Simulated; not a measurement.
# A point defect in Al2O3: what the electrons do

Supercell: a = 7.11 Å, b = 7.11 Å, c = 7.11 Å, α = 84.82°, β = 84.82°, γ = 84.82°.

The calculation used DFT PBE, scalar-relativistic, plane waves, PAW.

Core electrons are frozen (PAW), so the maps are meaningful between the atoms, not at the nuclei.

Part 1: The defect

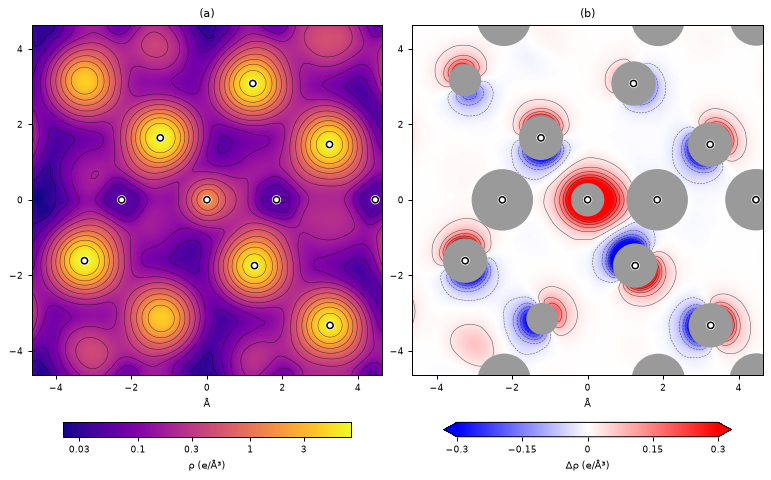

A point defect in Al2O3, in a 40-site supercell (relaxed): (a) valence pseudo-density and (b) its difference from the perfect crystal, on a plane through the defect site (centre) and two of its neighbours; periodic copies of the defect may show near the edges. Circles mark nuclei; grey discs cover the cores in (b).

Host space group R-3; k mesh 3×3×3, Gaussian smearing of 0.05 eV; spin-polarised. The host cell comes from a database of computed structures, not from a measurement. Periodic copies of the defect are only 7.1 Å apart, so its states may overlap. The defect started at one place with small seeded moments; other sites and spin states weren't tried.

> Which defect is it: an aluminium vacancy, interstitial H or interstitial Li?

Interstitial H: the cell holds an extra atom off the host sites. Counted by group (filled d shells left out), the cell holds 1 valence electron more than the perfect one.

Part 2: Spin

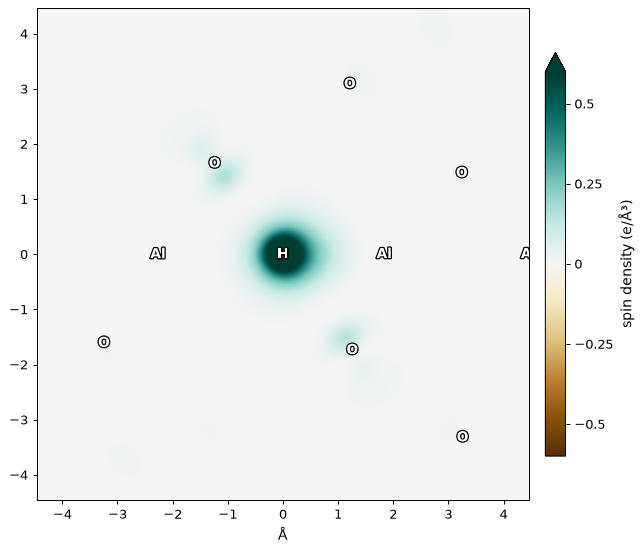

Interstitial H in Al2O3 (40-site supercell, relaxed). Spin density (up less down): a map on a plane through the defect site (centre) and two of its neighbours; periodic copies of the defect may show near the edges.

> How large is the moment, and where does it sit?

The supercell carries 1.0 μB. The unpaired spin is localised: over 95 % of it stands above the even share that like atoms far from the site hold, and about 95 % lies on the nine atoms within 2.3 Å of the site, out of 41. The largest shares are on the H atom at the site (60 %), three O atoms 2.2 Å from the site (20 % together) and three O atoms 2.1 Å from the site (15 % together). Shares are sums over atomic cells sized by the Bader volumes, so neighbours' cells catch the tails of the central atom's orbitals, and their own moments can be near zero or opposite.

Part 3: States near the Fermi level

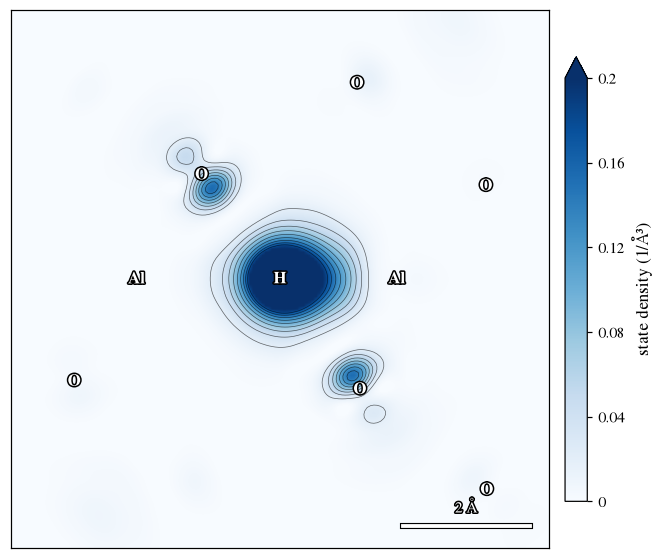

*Interstitial H in Al2O3 (40-site supercell, relaxed). Density of the Kohn–Sham states between +1.08 and +1.32 eV from the Fermi level (set midway between the highest filled and lowest empty level), scaled to one electron: a map on a plane through the defect site (centre) and two of its neighbours; periodic copies of the defect may show near the edges.*

> Describe this state.

The state is localised: about 90 % of it stands above the even share that like atoms far from the site hold, and about 90 % lies on the nine atoms within 2.3 Å of the site, out of 41. The largest shares are on the H atom at the site (50 %), three O atoms 2.2 Å from the site (25 % together) and three O atoms 2.1 Å from the site (15 % together). Shares are sums over atomic cells sized by the Bader volumes. Projected on a minimal set of atomic orbitals, a measure other than the cells, its character is H 1s (55 %), O 2p (25 %) and Al 3p (10 %). The window holds 1 spin-orbital, empty, all of one spin. The perfect supercell's gap on this k mesh is 6.1 eV (semilocal functionals narrow gaps, and a coarse mesh can miss the band edges).

Part 4: Another window

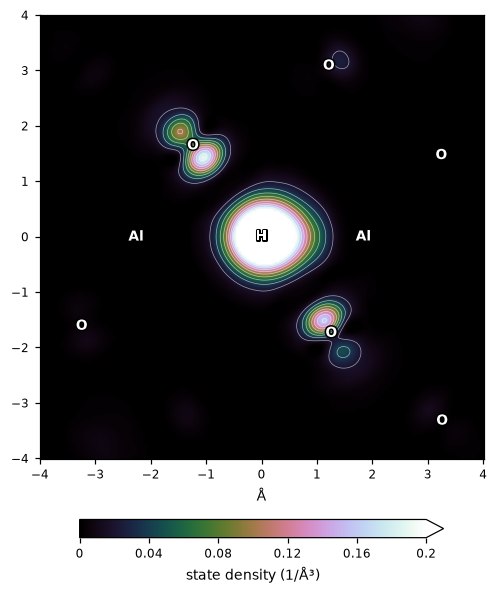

Interstitial H in Al2O3 (40-site supercell, relaxed). Density of the Kohn–Sham states between −1.21 and −1.08 eV from the Fermi level (set midway between the highest filled and lowest empty level), scaled to one electron: a map on a plane through the defect site (centre) and two of its neighbours; periodic copies of the defect may show near the edges.

> Is this a localised defect state, and where does it sit?

The state is localised: about 90 % of it stands above the even share that like atoms far from the site hold, and about 90 % lies on the nine atoms within 2.3 Å of the site, out of 41. The largest shares are on the H atom at the site (45 %), three O atoms 2.2 Å from the site (25 % together) and three O atoms 2.1 Å from the site (20 % together). Shares are sums over atomic cells sized by the Bader volumes. Projected on a minimal set of atomic orbitals, a measure other than the cells, its character is H 1s (50 %) and O 2p (40 %). The window holds 1 spin-orbital, filled, all of one spin. The perfect supercell's gap on this k mesh is 6.1 eV (semilocal functionals narrow gaps, and a coarse mesh can miss the band edges).

Part 5: Changing the charge

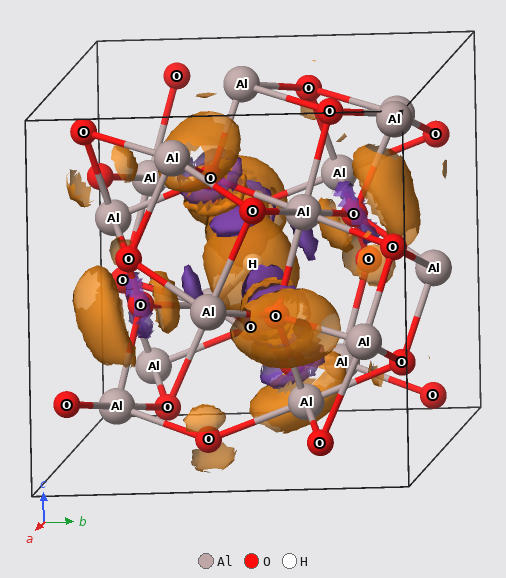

*Interstitial H in Al2O3 (40-site supercell, charge +1 at the neutral defect's positions). Change of density from the neutral defect, for each electron removed, positive where density is lost: orange surfaces at +0.01 and purple ones at −0.01 1/Å³, in the supercell (defect at the centre) seen slightly off an axis (the regions close to the nuclei are left out). Cores are masked to 0.8 Å (Al), 0.6 Å (O) and 0.4 Å (H).*

Host space group R-3; k mesh 3×3×3, Gaussian smearing of 0.05 eV; spin-polarised; the charge is compensated by a uniform background, with no correction for the cell's size. The H atom has relaxed 0.6 Å away from where it was put; distances are from its end position. The host cell comes from a database of computed structures, not from a measurement. Periodic copies of the defect are only 7.1 Å apart, so its states may overlap. The defect started at one place with small seeded moments; other sites and spin states weren't tried.

> Where does the charge come from or go?

The map is the change of the whole density, so it holds the host's screening as well as the carrier: about 45 % of it stands above the even share that like atoms far from the site hold, and about 55 % lies on the nine atoms within 2.3 Å of the site, out of 41. The largest shares are on the H atom at the site (20 %), three O atoms 2.2 Å from the site (20 % together) and three O atoms 2.1 Å from the site (15 % together).
Shares are sums over atomic cells sized by the Bader volumes.
The moment goes from 1.0 to 0.0 μB.
The moment changes by about one μB, so the electron removed is of one spin; this alone doesn't say whether it belongs to the defect or to a host band.

Time and hardware: 5 timed runs behind this (inputs of 40 to 41 atoms) needed 4.8 s to 2.8 min of wall time each (median 2.6 min), on 4 threads of Arm Neoverse V2. Launch command: `dft run input.yaml --threads 4 --pin off --max-ram 10240MiB --backend cpu --events-out ev --progress --plain --runs-dir out`. The machines were shared with other jobs. The program was a development build.
